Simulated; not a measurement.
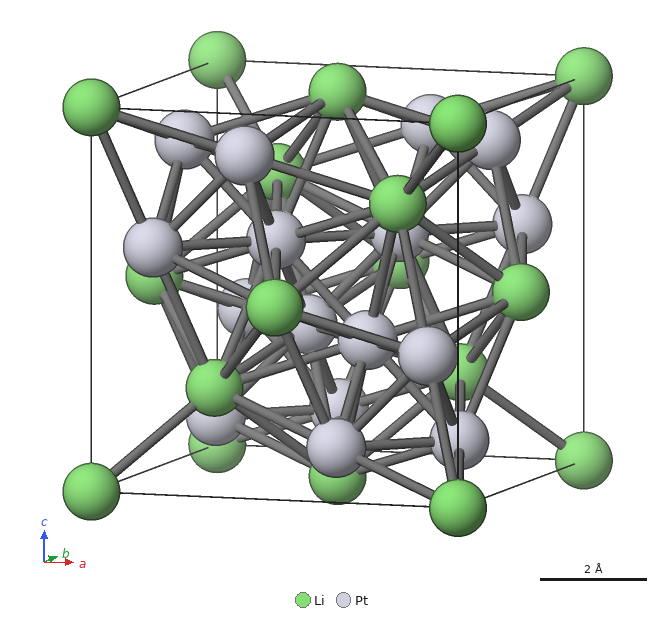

Shown here is a ball-and-stick view of the crystal, taken slightly off an axis. The conventional unit cell is outlined; an atom on or near a face, edge or corner is repeated at each equivalent position. Cell: a = 7.38 Å, b = 7.38 Å, c = 7.38 Å, α = 90.00°, β = 90.00°, γ = 90.00°.

The structure comes from a structure as deposited in the Crystallography Open Database. Earlier steps of the study, as a rule a relaxation of our own, may have changed the cell and positions, so they can lie some per cent off the listed ones. A calculation with the program used it as input.

In words:

Answer. This is LiPt2. Symmetry: Fd-3m (No. 227), face-centred cubic lattice. This arrangement goes by the name cubic Laves phase (C15, MgCu₂ type). It has 24 atoms to the cell (8 Li, 16 Pt). Li is surrounded by twelve Pt and four Li (about 3.1 Å to Pt, 3.2 Å to Li). The neighbours of Pt are six Li and six Pt (about 3.1 Å to Li, 2.6 Å to Pt). The bonds build a three-dimensional framework.

Calculation details: DFT r2SCAN, scalar-relativistic, plane waves, PAW; an energy cutoff of 500 eV, k-points about 0.18 Å⁻¹ apart, Gaussian smearing of 0.1 eV, no spin polarisation.

Classify it as metallic or gapped, with the value.

Answer. No gap: in this calculation bands cross the Fermi level.

What charge does Bader's analysis assign to each element?

Answer. Li +0.90 e; Pt -0.45 e.

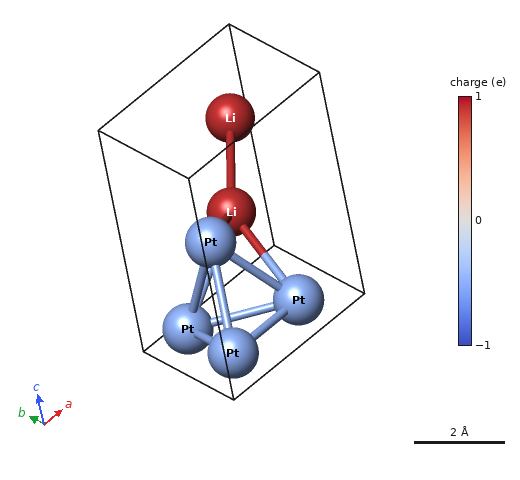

The atoms coloured by those charges. The run's cell of 6 atoms is drawn, so axes and origin can differ from the first picture.

Is the structure relaxed at this level of theory?

Answer. Yes. All forces vanish to within 0.01 eV/Å. The pressure is 0.0 GPa, close to zero.

Cost: the r2SCAN single point behind this (6 atoms in its input) took 82 s (wall time) on one thread of Arm Neoverse V2, with a peak memory of 0.74 GiB. Launch command: `dft run input.yaml --threads 1 --pin off --max-ram 2560MiB --backend cpu --events-out ev --progress --plain --runs-dir out`. The host was shared, and the program was a development build.
